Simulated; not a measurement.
This input was run:

```
crystal:
  lattice:
    - [5.0409715241, 0.0, 0.0]
    - [-2.5204857621, 4.3656093996, 0.0]
    - [0.0, 0.0, 23.1160119731]
  atoms:
    - { symbol: Cu, position: [0.1666666667, 0.3333333333, 0.3677104861] }
    - { symbol: Cu, position: [0.1666666667, 0.8333333333, 0.3677104861] }
    - { symbol: Cu, position: [0.6666666667, 0.3333333333, 0.3677104861] }
    - { symbol: Cu, position: [0.6666666667, 0.8333333333, 0.3677104861] }
    - { symbol: Cu, position: [0.3333333333, 0.1666666667, 0.4575747222] }
    - { symbol: Cu, position: [0.3333333333, 0.6666666667, 0.4575747222] }
    - { symbol: Cu, position: [0.8333333333, 0.1666666667, 0.4575747222] }
    - { symbol: Cu, position: [0.8333333333, 0.6666666667, 0.4575747222] }
    - { symbol: Cu, position: [0.1666666667, 0.3333333333, 0.5474379165] }
    - { symbol: Cu, position: [0.1666666667, 0.8333333333, 0.5474379165] }
    - { symbol: Cu, position: [0.6666666667, 0.3333333333, 0.5474379165] }
    - { symbol: Cu, position: [0.6666666667, 0.8333333333, 0.5474379165] }
    - { symbol: Cl, position: [0.0, 0.0, 0.6270364218] }
basis:
  ecutwfc: 420
kpoints:
  mp_grid: { grid: [6, 6, 1] }
hamiltonian:
  xc: pbe
  dispersion: d3bj
scf:
  occupations: { method: gaussian, width: 0.1 }
output:
  forces: true
  eigenvalues: true
  write_density: true
  write_potential: true
  elf: true
  volumetric_format: npy
relax:
  adjacent_minimum: "off"
  f_tol: 0.03
  max_steps: 70
  constraints: [{ sites: [0, 1, 2, 3] }]
efield:
  axis: 3
  dipole_correction: true
  ramp_width: 0.04
```

Run as:
```bash
dft run input.yaml --threads 2 --pin off --max-ram 5120MiB --backend cpu --events-out ev --progress --plain --runs-dir out
```

What does the potential across the slab give for the work function?

The work function is 5.21 eV at the right face and 4.86 eV at the left. The vacuum levels differ by 0.34 eV, so the slab carries a dipole along its normal. The outermost atoms are 6.0 Å apart, which leaves 17.1 Å of vacuum in a cell 23.1 Å high.

The electron count is odd and the run has no spin polarisation, so a magnetic state may lie lower.

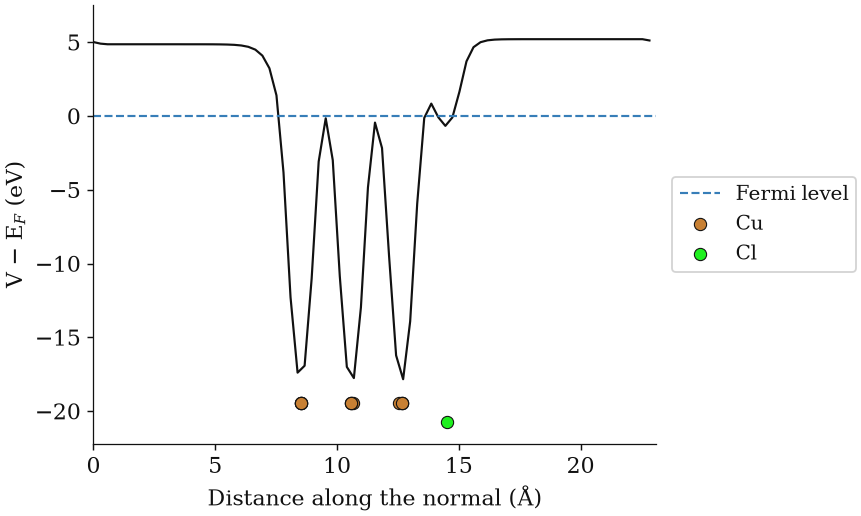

Plane-averaged electrostatic potential energy of an electron across the slab; circles at the bottom mark the heights of the atoms (positions after relaxation).

Cost: the PBE+D3(BJ) relaxation behind this (13 atoms in its input) took 4.7 min of wall time on 2 threads of Intel Xeon at 2.5 GHz (Skylake/Cascade Lake), with a peak memory of 1.3 GiB. The host was shared with other jobs. The program was a development build.
